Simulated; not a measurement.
N

```
N
1.0
     3.17549    0.00000    0.00000
     0.00000    3.17549    0.00000
     0.00000    0.00000    3.17549
N
4
Direct
  0.00000 0.00000 0.00000
  0.50000 0.50000 0.00000
  0.50000 0.00000 0.50000
  0.00000 0.50000 0.50000
```

Space group Fm-3m; a structure from a database of computed crystals, not necessarily the ambient phase; changed on purpose from its base cell (functional LDA, strained and moved within the space group); computed pressure about −22 GPa in this cell; computed without spin polarisation.

The calculation used an electronic-structure code, DFT LDA, scalar-relativistic, plane waves, PAW.

Core electrons are frozen (PAW), and the valence fields are smoothed inside the atomic spheres.

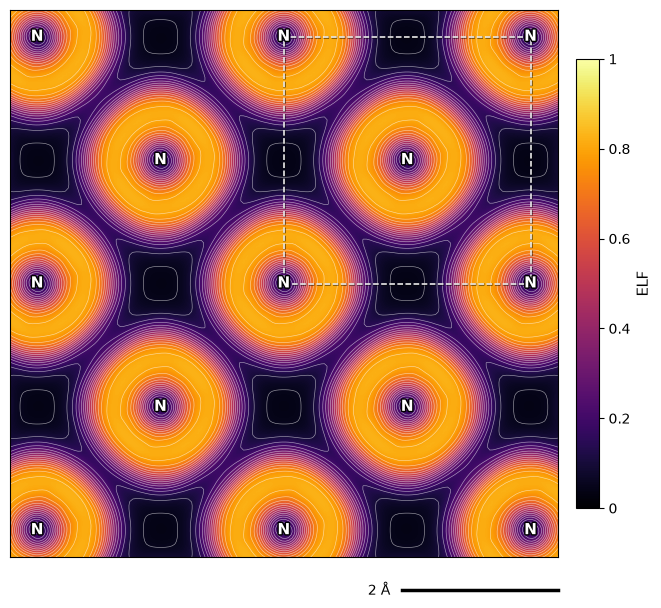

Figure 1. Electron localisation function on the (010) plane of the conventional cell.

Read the bonding off the picture.

Answer. Atoms in the plane: N.
N–N (2.25 Å): the ELF peaks at about 0.85 in the valence shell of N, 0.6 Å from its nucleus, and drops to about 0.15 between the two atoms.

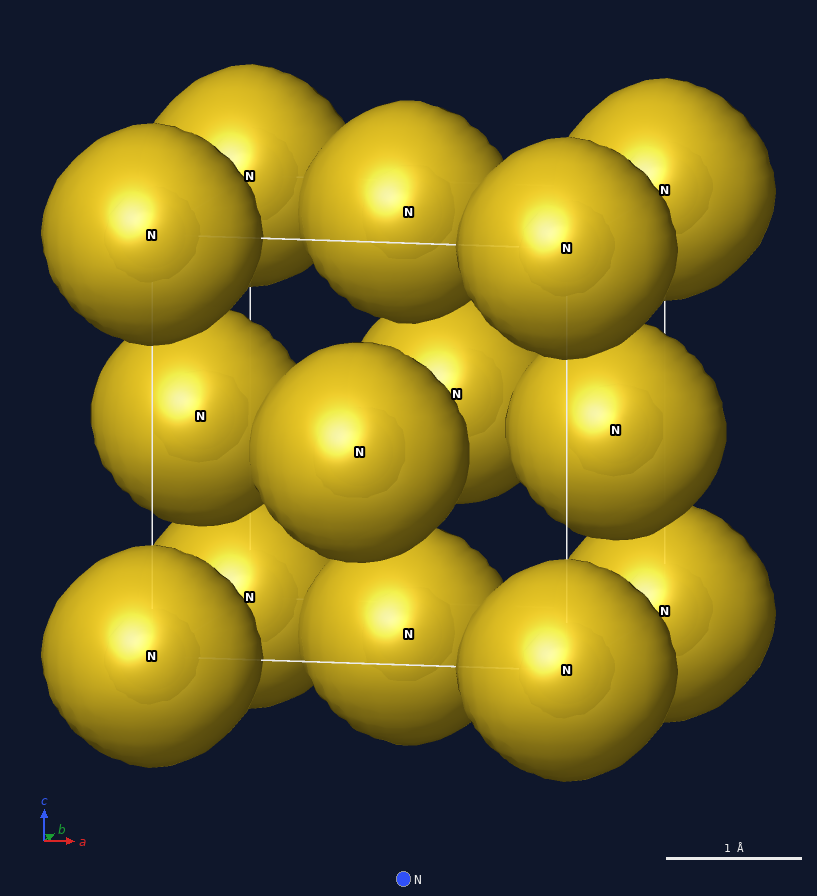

Figure 2. Isosurface of the ELF at 0.65 (yellow), seen slightly off an axis. Only the valence region is drawn (cores and ρ < 0.01 e/Å³ removed).

What do the ELF domains correspond to?

Answer. At this value the surface marks out four regions wrapped around N (the valence shell of each), counted in one cell of 4 atoms. Regions shared between cells count once.

Does the calculation make it a metal, or give it a gap?

Answer. It has no gap at the Fermi level in this calculation.

The LDA single point behind this needed 8 s on one thread (processor not recorded). Command: `dft run input.yaml --threads 1 --pin off --max-ram 1331MiB --backend cpu --events-out ev --progress --plain --runs-dir out`. The program was a development build.
